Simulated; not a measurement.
Given this structure:

```cif
data_structure
_symmetry_space_group_name_H-M 'P 1'
_symmetry_Int_Tables_number 1
_cell_length_a 4.5549
_cell_length_b 4.5549
_cell_length_c 2.8246
_cell_angle_alpha 90.000
_cell_angle_beta 90.000
_cell_angle_gamma 90.000
_cell_volume 58.60
loop_
_atom_site_label
_atom_site_type_symbol
_atom_site_fract_x
_atom_site_fract_y
_atom_site_fract_z
_atom_site_occupancy
V1 V 0.00000 0.00000 0.00000 1
V2 V 0.50000 0.50000 0.50000 1
O1 O 0.29921 0.29921 0.00000 1
O2 O 0.20079 0.79921 0.50000 1
O3 O 0.70079 0.70079 0.00000 1
O4 O 0.79921 0.20079 0.50000 1
```

**What crystal do these data define?**

Chemical formula VO2. The structure has P4_2/mnm (No. 136) symmetry and a primitive tetragonal lattice. It belongs to the family called rutile. The cell has 6 atoms, namely 2 V, 4 O. The polyhedra are VO6 octahedra; they share corners and edges. The coordination shell of V holds six O in an octahedral arrangement at 1.92 to 1.93 Å. O is linked to three V at 1.92 to 1.93 Å. Some metal-metal contacts may not be counted. The bonds build a three-dimensional framework.

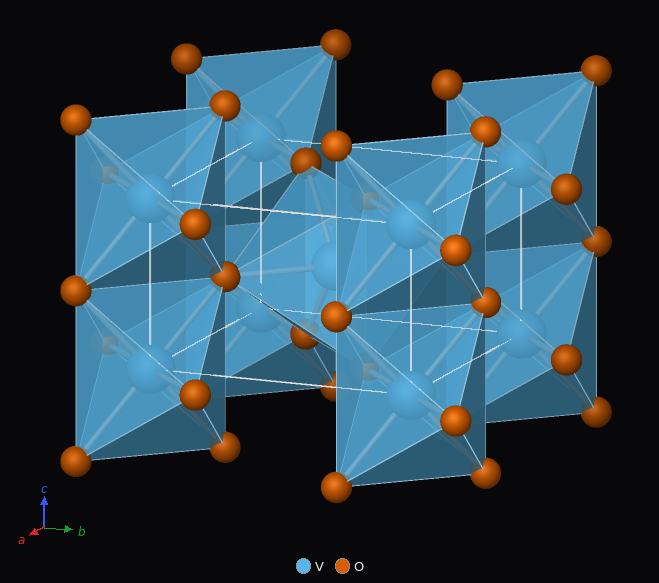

An orthographic polyhedral view of the structure, slightly off an axis. The lines enclose the conventional unit cell; boundary atoms appear with their images. A few atoms beyond the faces are included. Colours: vanadium blue, oxygen orange.

The model was built from a structure as deposited in the Crystallography Open Database. Atoms and cell were optimised with DFT PBE+D3(BJ), scalar-relativistic, plane waves, PAW.

Timing: the PBE+D3(BJ) cell relaxation behind this (6 atoms in its input) took 63 s of wall time on 2 threads of Intel Xeon 6975P-C (Granite Rapids), with a peak memory of 0.63 GiB. The command was `dft run input.yaml --threads 2 --pin off --max-ram 5120MiB --backend cpu --events-out ev --progress --plain --runs-dir out`. The host was shared, so the time is rough. The program was a development build.
